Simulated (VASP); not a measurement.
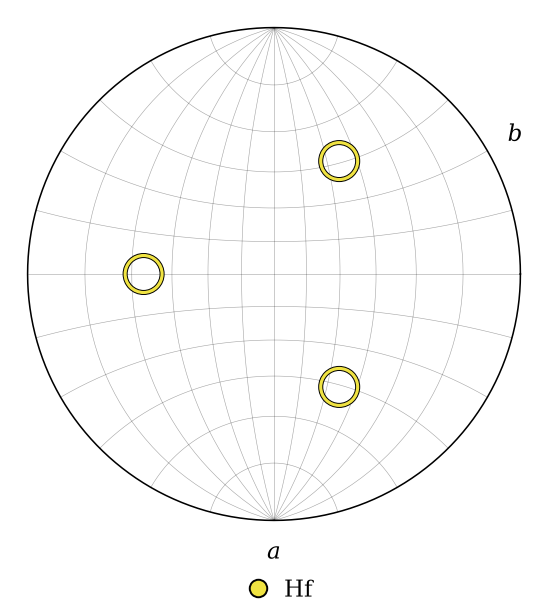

Crystal: HfS2, a cell listed in the Materials Project, as set up for an electronic-structure calculation. Directions from one sulfur atom at (1/3, 2/3, 0.236) to its bonded neighbours, in stereographic projection down c (filled: above the plane of the page or in it, open: below). All values are computed from the atomic coordinates in the standard setting (tolerance 0.002 Å).

Neighbours are counted up to 3.25 Å for Hf.

```cif
data_structure
_symmetry_space_group_name_H-M 'P 1'
_symmetry_Int_Tables_number 1
_cell_length_a 3.6397
_cell_length_b 3.6397
_cell_length_c 6.0556
_cell_angle_alpha 90.000
_cell_angle_beta 90.000
_cell_angle_gamma 120.000
_cell_volume 69.47
loop_
_atom_site_label
_atom_site_type_symbol
_atom_site_fract_x
_atom_site_fract_y
_atom_site_fract_z
_atom_site_occupancy
Hf1 Hf 0.00000 0.00000 0.00000 1
S1 S 0.33333 0.66667 0.23605 1
S2 S 0.66667 0.33333 0.76395 1
```

Question: How many neighbours are there, and at what angles?

Answer: 3: 3 Hf at 2.54 Å. Angles between bonds: 91° (3×).

Question: What is the site's symmetry in the crystal?

Answer: Point group 3m (C3v), order 6: one threefold axis, three mirror planes. In P-3m1 (No. 164) this is Wyckoff position 2d.

Cost: the PBEsol single point behind this (3 atoms in its input) took 40 s of wall time on one MPI rank of Intel Xeon Platinum 8488C (Sapphire Rapids). The command was `mpirun -np 1 vasp_std > vasp.out`. The host was shared with other jobs, which can slow a run.
